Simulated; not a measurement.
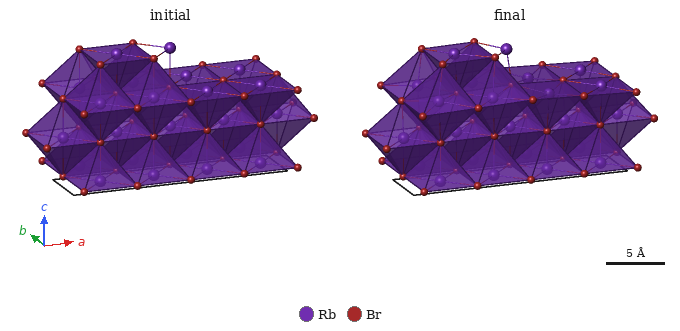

The structure of a slab of composition RbBr (cut from the Fm-3m phase) before (left) and after (right) a constrained relaxation, at one scale.

A polyhedral model of the cell of the calculation, outlined in the plane, without the vacuum (origin shifted), seen slightly off an axis.

Case: stripe of 2 of 4 rows, two steps. 8 atoms are held fixed.

The calculation used DFT PBE, scalar-relativistic, plane waves, PAW. (plane-wave cutoff 420 eV; k-point mesh 2 × 6 × 1; occupations gaussian; smearing width 0.05 eV; no spin polarisation; dipole correction; atoms relaxed in a fixed cell; force threshold 0.02 eV/Å; at most 45 steps)

Q: Summarise the run.

A: A Rb atom moves most: 0.35 Å at 78° to the normal (−c side). Largest moves by element: Rb 0.35 Å, Br 0.25 Å. The cell stays as it was. Some distances before and after: Br–Rb 3.509 → 3.206 Å, Br–Rb 3.509 → 3.778 Å, Br–Rb 3.509 → 3.757 Å, Br–Rb 3.509 → 3.296 Å. Among the angles between lasting bonds that change: Rb–Br–Rb 90.0° → 103.0°, Rb–Br–Rb 180.0° → 168.1°, Br–Rb–Br 90.0° → 101.4°. Over 4 geometry steps the energy falls by 0.581 eV per cell of the calculation. The largest force component left free by the constraints goes from 0.72 to 0.0043 eV/Å.

Run time: a run of the PBE relaxation behind this (28 atoms in its input) took 6.7 min of wall time on 4 threads of Arm Neoverse V2. The command was `dft run input.yaml --threads 4 --pin off --max-ram 9216MiB --backend cpu --events-out ev --progress --plain --runs-dir out`. The host was shared, and the program was a development build.
